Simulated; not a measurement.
# SrTiO3: 9 runs along one coordinate

System: SrTiO3 (5 atoms in the cell).
Method: DFT PBE, scalar-relativistic, plane waves, PAW, PAW set soft_1, no spin polarisation.

The 9 runs differ only in the geometry, by a shift of atoms along one path in a fixed cell. The shift s is measured from run 5: Ti2 moves along the Cartesian direction (1.00, 0.00, 0.00), and Sr1, O3, O4 and O5 with it in fixed proportion. The structure derives from an entry of the Crystallography Open Database.

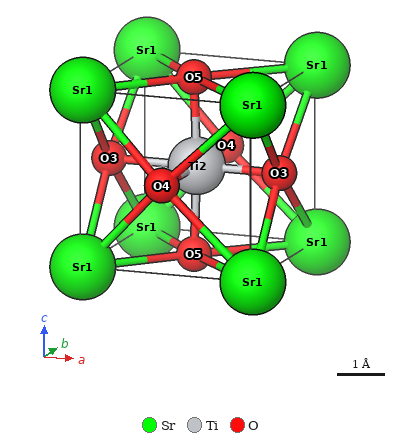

Figure 1. The structure of run 5 (ball-and-stick view of the cell of the calculation, seen slightly off an axis; atoms are numbered from 1 in the order of the input). An atom can appear more than once, as a periodic image.

## Input of run 5
```yaml
crystal:
  lattice:
    - [3.9364094381, 0.0, 0.0]
    - [0.0, 3.9364094381, 0.0]
    - [0.0, 0.0, 3.9364094381]
  atoms:
    - { symbol: Sr, position: [0.0140411192, 0.0, 0.0] }
    - { symbol: Ti, position: [0.4950481444, 0.5, 0.5] }
    - { symbol: O, position: [-0.0197147655, 0.5, 0.5] }
    - { symbol: O, position: [0.4788163053, 0.0, 0.5] }
    - { symbol: O, position: [0.4788163053, 0.5, 0.0] }
basis:
  ecutwfc: 520.0
kpoints:
  mp_grid: { grid: [8, 8, 8] }
hamiltonian:
  xc: pbe
  pseudopotentials: { kind: paw, paw: { folder: soft_1 } }
scf:
  occupations: { method: gaussian, width: 0.05 }
output:
  forces: true
  stress: true
  eigenvalues: true
```

Command:
```bash
dft run input.yaml --threads 2 --pin off --max-ram 4096MiB --backend cpu --events-out ev --progress --plain --runs-dir out
```

Run 3 differs from it as follows:
```diff
-    - { symbol: Sr, position: [0.0140411192, 0.0, 0.0] }
-    - { symbol: Ti, position: [0.4950481444, 0.5, 0.5] }
-    - { symbol: O, position: [-0.0197147655, 0.5, 0.5] }
-    - { symbol: O, position: [0.4788163053, 0.0, 0.5] }
-    - { symbol: O, position: [0.4788163053, 0.5, 0.0] }
+    - { symbol: Sr, position: [0.0380222051, 0.0, 0.0] }
+    - { symbol: Ti, position: [0.465782896, 0.5, 0.5] }
+    - { symbol: O, position: [-0.0298790482, 0.5, 0.5] }
+    - { symbol: O, position: [0.4620101068, 0.0, 0.5] }
+    - { symbol: O, position: [0.4620101068, 0.5, 0.0] }
```

## Results, with one run withheld

```csv
run,shift s of Ti2 (Å),"free energy per atom, from the lowest run given (meV)",pressure (GPa),gap on the mesh (eV),force along the path (eV/Å)
1,−0.2304,84.31,5.68,1.72,3.187
2,−0.1728,52.12,3.55,1.77,2.420
3,−0.1152,?,?,?,?
4,−0.0576,11.77,0.97,1.83,1.120
5,0.0000,2.36,0.51,1.87,0.515
6,0.0576,0.00,0.61,1.87,−0.112
7,0.1152,5.15,1.27,1.87,−0.794
8,0.1728,18.63,2.49,1.89,−1.565
9,0.2880,75.78,6.74,1.95,−3.494
```

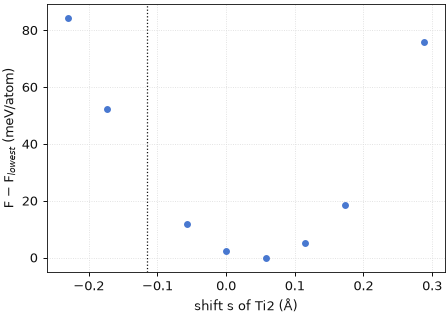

Figure 2. Free energy per atom of the runs given; the dotted line marks run 3.

Estimate the energy of run 3 from the others.

A cubic polynomial in the coordinate, fitted to the 8 runs given, misses them by at most 1.08 meV per atom. With x = s − 0.0216, it reads F = −0.01562 − 58.285 x + 1182 x² + 378.72 x³ (meV per atom). At run 3 it gives 29.11 meV per atom, and the run itself gives 28.22. The slope of the fit gives a force −dF/ds of 1.802 eV/Å along the path (summed over the atoms that move), and the printed forces give 1.742 eV/Å. The fit has its minimum at s = 0.0460 Å. The fit misses that run by 0.89 meV per atom. The gap on the mesh lies between 1.72 eV (run 1) and 1.95 eV (run 9); run 3 has 1.79 eV. These are gaps of this functional on this mesh, which can miss the band edges; they aren't the measured gap.

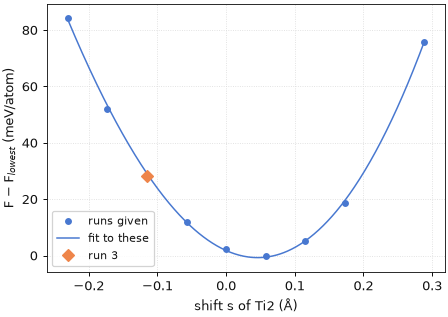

Figure 3. The fit and the withheld run.

## Output, shortened to warnings, some set-up lines, iterations and results (run 3)
```
Basis set: ecut = 520 eV, 1647 PW (Γ), exchange–correlation on 60×60×60 points (8 copies of the dense FFT grid, shifted against one another)
Symmetry: 8 space group operations
k-points: 75 of 512 (time reversal used)
Initial density: superposition of atomic densities (chi_scale 0.1, normalization cell, long waves kept (reshape's long-wave potential 0.00 eV rms))
[...]
SCF iter   1: F=—  HF=-7754.620733 eV  |F-HF|=—  |Δ(HF+E_count)|=         —  Δρ=5.03e-2  dr2=1.66e0  ethr=3.10e-3  ⟨swp⟩=7.5  Hψ=9943  notcnv=0
SCF iter   2: F=—  HF=-7754.452380 eV  |F-HF|=—  |Δ(HF+E_count)|=   1.68e-1  Δρ=2.91e-2  dr2=6.36e-1  ethr=3.10e-3  ⟨swp⟩=2.2  Hψ=2788  notcnv=0  defer=75
SCF iter   3: F=—  HF=-7754.383270 eV  |F-HF|=—  |Δ(HF+E_count)|=   6.91e-2  Δρ=6.91e-3  dr2=1.57e-2  ethr=1.59e-3  ⟨swp⟩=2.3  Hψ=3454  notcnv=0  defer=75
SCF iter   4: F=—  HF=-7754.388994 eV  |F-HF|=—  |Δ(HF+E_count)|=   5.72e-3  Δρ=2.59e-3  dr2=2.94e-3  ethr=3.92e-5  ⟨swp⟩=2.1  Hψ=3124  notcnv=0  defer=75
SCF iter   5: F=—  HF=-7754.390373 eV  |F-HF|=—  |Δ(HF+E_count)|=   1.38e-3  Δρ=4.20e-4  dr2=1.02e-4  ethr=7.35e-6  ⟨swp⟩=2.0  Hψ=3312  notcnv=0  defer=75
SCF iter   6: F=—  HF=-7754.390495 eV  |F-HF|=—  |Δ(HF+E_count)|=   1.22e-4  Δρ=1.54e-4  dr2=1.87e-5  ethr=2.54e-7  ⟨swp⟩=2.0  Hψ=3061  notcnv=0  defer=75
SCF iter   7: F=—  HF=-7754.390653 eV  |F-HF|=—  |Δ(HF+E_count)|=   1.58e-4  Δρ=4.92e-5  dr2=1.77e-6  ethr=4.69e-8  ⟨swp⟩=2.0  Hψ=3295  notcnv=0  defer=75
SCF iter   8: F=—  HF=-7754.390653 eV  |F-HF|=—  |Δ(HF+E_count)|=   1.92e-7  Δρ=1.59e-5  dr2=1.12e-7  ethr=4.43e-9  ⟨swp⟩=2.1  Hψ=2801  notcnv=0  defer=75
SCF iter   9: F=-7754.390653 eV  HF=-7754.390653 eV  |F-HF|=8.13e-10  |Δ(HF+E_count)|=   7.35e-9  Δρ=3.63e-6  dr2=5.19e-9  ethr=2.50e-10  ⟨swp⟩=11.7  Hψ=9069  notcnv=0
SCF 1 converged in 9 iterations: F = -7754.390653 eV  dr2 = 5.19e-9
SCF converged after 9 iterations
Free energy (F): -7754.390653 eV
Harris-Foulkes:  -7754.390653 eV  (|F-HF|=8.13e-10)
Internal energy: -7754.390653 eV  (E = F + TS)
E sigma→0 (E₀):  -7754.390653 eV
Fermi energy:    10.477446 eV
--- Per-component energies (eV) ---
  E_band       = -220.219871
  E_kinetic    = 1020.597043
  E_local      = -2512.704433  (includes V_loc(G=0)·N_el)
  E_nonlocal   = 447.117327
  E_hartree    = 873.370929
  E_xc         = -510.073308
  E_vxc        = -580.240545  (∫ρ·V_xc dr)
  E_paw        = -4217.750085  (= ΣΔE_a)
  E_vpaw       = -341.731493  (= ΣTr[D̂ρ^β])
  E_aug_tail   = 0.000605  (compensation charges beyond the density's cutoff)
  E_ewald      = -2854.948730
  E_smearing   = -0.000000  (= −TS)
  E_closure    = 0.000000  (closes the sum)
  Σ components = -7754.390653   (vs F -7754.390653, Δ=0.00e0)
--- Forces (eV/Å), atoms counted from 1 ---
  atom   1  Sr    -1.02503697     0.00000000     0.00000000
  atom   2  Ti     0.74006051    -0.00000000     0.00000000
  atom   3  O      0.00847149     0.00000000     0.00000000
  atom   4  O      0.13824762    -0.00000000     0.00000000
  atom   5  O      0.13824762     0.00000000     0.00000000
  max |Σ_I F_I| component: 9.73e-6 eV/Å
--- Stress (GPa, compression-positive) ---
        1.797476       0.000000       0.000000
        0.000000       2.070515       0.000000
        0.000000       0.000000       2.070515
  P = ⅓ Tr σ = 1.9795 GPa (19.795 kbar)
```

Run times: 9 timed runs behind this (PBE single point; inputs of 5 atoms) took 14 to 16 s of wall time each (median 15 s), on 2 threads of Arm Neoverse N1. The hosts were shared, and the program was a development build.
